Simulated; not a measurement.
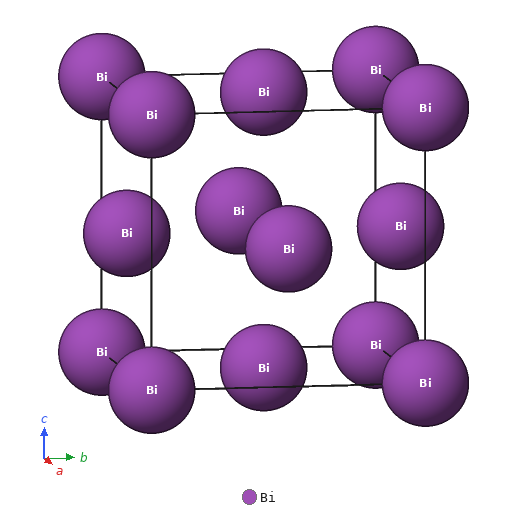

The figure gives a spheres-only picture of the atoms, viewed slightly off an axis. Lines trace the edges of the drawn cell (a repeat of the simulation cell).

Unit-cell dimensions: a = 5.010 Å, b = 5.043 Å, c = 5.043 Å, α = 89.98°, β = 89.99°, γ = 89.99°.

Question: Give the number of atoms in the outlined cell.

Answer: 4 (bismuth), counting shared atoms by their share.

Question: What structure would it have without the distortion?

Answer: Strictly the space group is I4/mmm (No. 139, within 0.01 Å). It is a distorted form of a face-centred cubic structure, space group Fm-3m (No. 225) within 0.25 Å: face-centred cubic (Cu type).

The model was built from a structure listed in the Materials Project, with elements exchanged, so it need not be a known form of the compound. The geometry comes from a coarse first relaxation with DFT PBE, scalar-relativistic, plane waves, PAW.

Timing: the PBE cell relaxation behind this took 54 s (wall time) on one thread (processor not recorded). The program was a development build.
